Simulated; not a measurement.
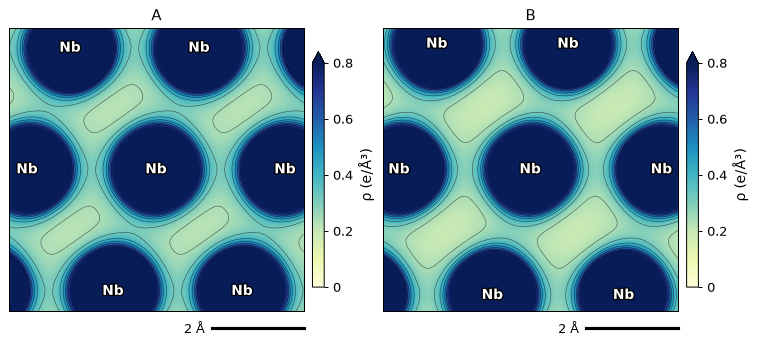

Nb. The valence electron density of two cells that differ in size and shape, on the (11̄0) plane of each (indices in the axes of the calculation cell), at one length scale and on one colour scale: B has 18.0 Å³ an atom and A 17.1.

Computed without spin polarisation.

Theory: DFT PBEsol, scalar-relativistic, plane waves, PAW.

Core electrons are frozen (PAW), and the valence fields are smoothed inside the atomic spheres.

The larger cell:

```cif
data_structure
_symmetry_space_group_name_H-M 'P 1'
_symmetry_Int_Tables_number 1
_cell_length_a 2.8588
_cell_length_b 2.8588
_cell_length_c 2.8588
_cell_angle_alpha 110.850
_cell_angle_beta 110.850
_cell_angle_gamma 106.748
_cell_volume 17.96
loop_
_atom_site_label
_atom_site_type_symbol
_atom_site_fract_x
_atom_site_fract_y
_atom_site_fract_z
_atom_site_occupancy
Nb1 Nb 0.00000 0.00000 0.00000 1
```

The smaller cell: a = 2.810 Å, b = 2.810 Å, c = 2.810 Å, α = 109.47°, β = 109.47°, γ = 109.47°.

**What changes from the larger cell to the smaller?**

From the larger cell to the smaller, Nb–Nb goes from 2.86 to 2.81 Å, and the density at its midpoint from 0.29 to 0.31 e/Å³; the pressure goes from −4.2 to 4.7 GPa.

Timing: of two timed runs behind this (PBEsol single point), the shorter took 3.8 s of wall time and the longer 8.7 s, on one thread of Arm Neoverse V1. Launch command: `dft run input.yaml --threads 1 --pin off --max-ram 2560MiB --backend cpu --events-out ev --progress --plain --runs-dir out`. The hosts were shared, and the program was a development build.
